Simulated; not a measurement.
**Li2ZrO3: density, localisation and related maps**

Input

```
crystal:
  lattice:
    - [2.7275157366, -4.5371957522, 0.0002331792]
    - [2.7275157366, 4.5371957522, 0.0002331792]
    - [-2.1108474461, 0.0, 5.0297984387]
  atoms:
    - { symbol: Li, position: [0.2597438393, 0.7402561607, 0.25] }
    - { symbol: Li, position: [0.7402561607, 0.2597438393, 0.75] }
    - { symbol: Li, position: [0.5754039665, 0.4245960335, 0.25] }
    - { symbol: Li, position: [0.4245960335, 0.5754039665, 0.75] }
    - { symbol: Zr, position: [0.9094494325, 0.0905505675, 0.25] }
    - { symbol: Zr, position: [0.0905505675, 0.9094494325, 0.75] }
    - { symbol: O, position: [0.0, 0.5, 0.5] }
    - { symbol: O, position: [0.5, 0.0, 0.0] }
    - { symbol: O, position: [0.695481929, 0.8463184232, 0.4839685181] }
    - { symbol: O, position: [0.1536815768, 0.304518071, 0.0160314819] }
    - { symbol: O, position: [0.304518071, 0.1536815768, 0.5160314819] }
    - { symbol: O, position: [0.8463184232, 0.695481929, 0.9839685181] }
basis:
  ecutwfc: 420
kpoints:
  mp_grid: { grid: [6, 6, 6] }
  band_path:
    path:
      - [[0.0, 0.0, 0.0], [-0.5, 0.5, 0.0], [-0.5, 0.5, 0.5], [0.0, 0.0, 0.5], [0.0, 0.0, 0.0]]
      - [[-0.5, 0.0, 0.5], [0.0, 0.0, 0.0], [-0.5, 0.0, 0.0]]
    npoints: 10
hamiltonian:
  xc: pbe
scf:
  occupations: { method: gaussian, width: 0.02 }
  n_extra_bands: 30
output:
  forces: true
  stress: true
  eigenvalues: true
  populations: true
  dos: { projected: true, de: 0.02, nscf_kmesh: { grid: [9, 9, 9] } }
  bader: false
  write_density: true
  write_potential: true
  elf: true
  volumetric_format: npy
```

Command:

```sh
dft run input.yaml --threads 1 --pin off --max-ram 2560MiB --backend cpu --events-out ev --progress --plain --runs-dir out
```

Below, planes, directions and counts refer to the conventional cell (a = 5.46 Å, b = 9.07 Å, c = 5.45 Å, α = 90.00°, β = 112.76°, γ = 90.00°).

Space group C2/c; a structure taken from a database or generated by program, which may or may not match a known phase.

The calculation used DFT PBE, scalar-relativistic, plane waves, PAW.

Core electrons are frozen (PAW), and the valence fields are smoothed inside the atomic spheres.

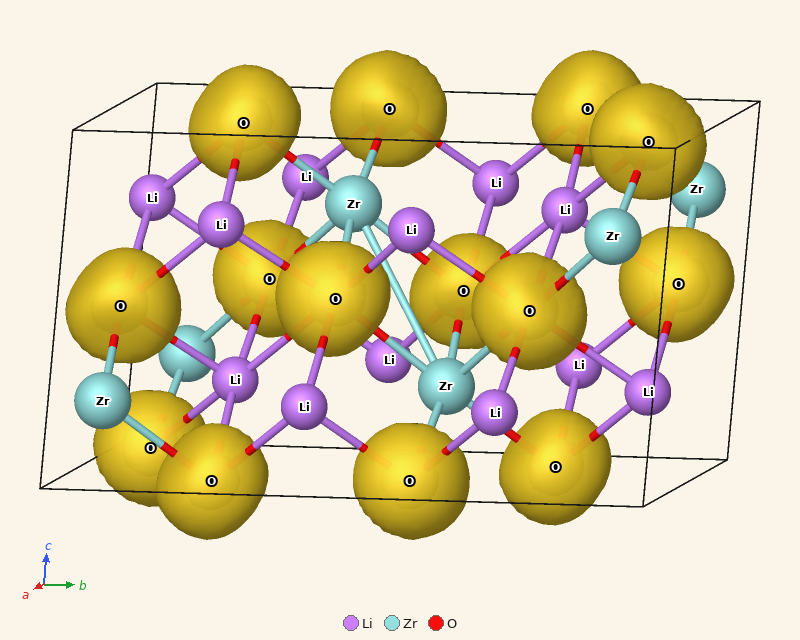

Figure 1. Isosurface of the ELF at 0.75 (yellow), seen slightly off an axis. Core shells and regions of very low density are left out. Sticks mark near contacts.

**Describe the localisation domains.**

At this value the surface marks out twelve regions wrapped around O (the valence shell of each), counted in one cell of 24 atoms. Regions shared between cells count once. Profiles from the grid: Li–O (2.06 Å): the ELF peaks at about 0.85 in the valence shell of O, 0.6 Å from its nucleus, and falls to about 0 next to Li: a closed-shell, largely ionic contact. Zr–O (2.09 Å): the ELF peaks at about 0.85 in the valence shell of O, 0.6 Å from its nucleus, and drops to about 0.20 between the two atoms; no shared electron pair shows on this line.

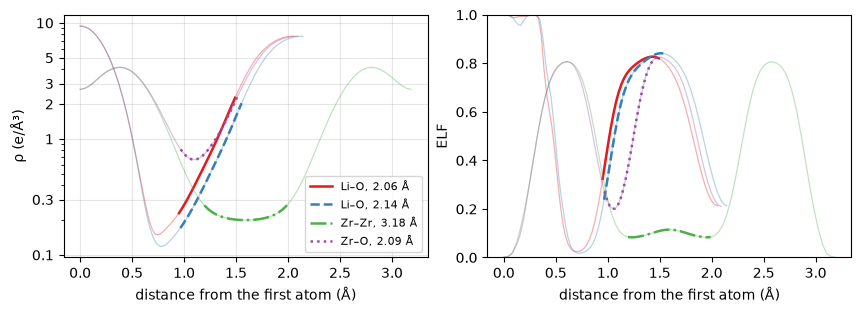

Figure 2. Valence electron density and electron localisation function along straight lines between neighbouring atoms. Thin, pale parts lie inside the atomic spheres.

**Compare the contacts.**

Li–O (2.06 Å): ρ is about 0.3 e/Å³ halfway; the ELF peaks at about 0.85 in the valence shell of O, 0.6 Å from its nucleus, and falls to about 0 next to Li (a largely ionic contact).
Li–O (2.14 Å): ρ is about 0.24 e/Å³ halfway; the ELF peaks at about 0.85 in the valence shell of O, 0.6 Å from its nucleus, and falls to about 0 next to Li; a closed-shell, largely ionic contact.
Zr–Zr (3.18 Å): ρ is about 0.2 e/Å³ halfway; the ELF is about 0.10 at the midpoint (no shared electron pair shows on this line).
Zr–O (2.09 Å): ρ is about 0.68 e/Å³ halfway; the ELF peaks at about 0.85 in the valence shell of O, 0.6 Å from its nucleus, and drops to about 0.20 between the two atoms: no localised pair shows between them.

**Metal or insulator at this level of theory?**

It is gapped, with a Kohn–Sham gap of 3.9 eV at the computed k-points (the band edges may lie off the mesh, which would make the gap smaller).

Cost: a run of the PBE single point behind this (12 atoms in its input) took 3.6 min (wall time) on one thread of Intel Xeon Platinum 8259CL (Skylake/Cascade Lake), with a peak memory of 1.1 GiB. The host was shared, so the time is rough. The program was a development build.
